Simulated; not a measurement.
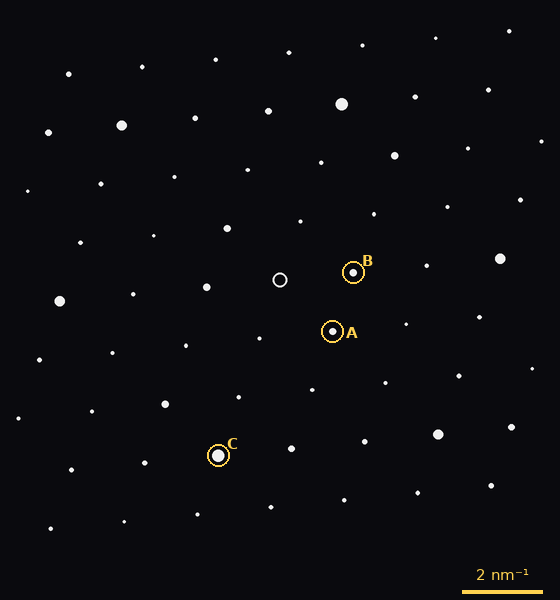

Simulated selected-area electron diffraction pattern (100 kV, kinematic approximation, thin crystal, B = 0.3 Å² for all atoms). The zone axis points towards the electron source and the pattern is seen from the source side.

In2Se3, space group P6_1 (No. 169), a = 7.35 Å, c = 19.94 Å (hexagonal axes). Structure: the geometry relaxed with DFT PBE, scalar-relativistic, plane waves, PAW.

Spot A is indexed -1 1 2 and spot B -1 0 2.

Give hkl for C.

Answer. C = 3A − 3B = 0 3 0 (d = 2.121 Å).

Find the zone axis.

Answer. The cross product of A and B is parallel to [201]; every spot obeys hu + kv + lw = 0.

Cost: the PBE cell relaxation behind this (30 atoms in its input) took 9.8 min of wall time on 4 threads of Intel Xeon 6975P-C (Granite Rapids), with a peak memory of 5.9 GiB. The host was shared, and the program was a development build.
